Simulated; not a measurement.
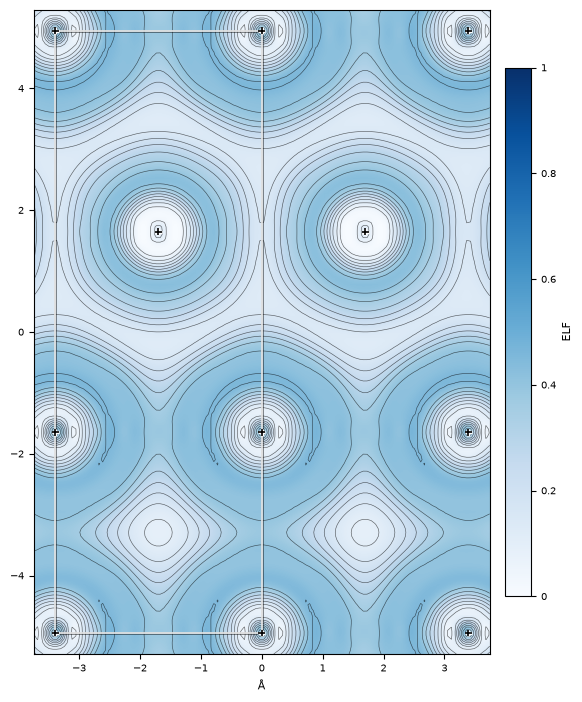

The electron localisation function on a plane through atoms (crosses mark nuclei in the plane).

All numbers below come from an electronic-structure code, Kohn-Sham DFT of a periodic cell, PBE, built-in PAW.

Candidates:
A. TlBi₂, a = 5.71 Å, b = 5.71 Å, c = 3.39 Å, α = 90.00°, β = 90.00°, γ = 120.00°. Space group P6/mmm; a cell that goes back to a database of computed crystals (as listed there, or changed since), not necessarily the ambient phase.
B. FePt₃, a = 3.86 Å, b = 3.86 Å, c = 3.86 Å, α = 90.00°, β = 90.00°, γ = 90.00°. Space group Pm-3m; computed pressure about 10 GPa in this cell; spin-polarised.
C. NbB₂, a = 3.09 Å, b = 3.09 Å, c = 3.31 Å, α = 90.00°, β = 90.00°, γ = 120.00°. Space group P6/mmm; computed pressure about 6 GPa in this cell.

**Which system is this?**

Candidate A: TlBi₂ on the (110) plane of the conventional cell, which holds Bi and Tl. Bi–Bi (3.30 Å): the ELF is about 0.40 at the midpoint. Tl–Tl (3.39 Å): the ELF is about 0.15 at the midpoint; no localised pair shows between them.

Timing: 3 timed runs behind this (PBE single point; inputs of 3 to 4 atoms) took 0.82 to 5.9 s of wall time each, on 1 to 2 threads of various AMD EPYC and Intel Xeon processors. The hosts were shared, and the program was a development build.
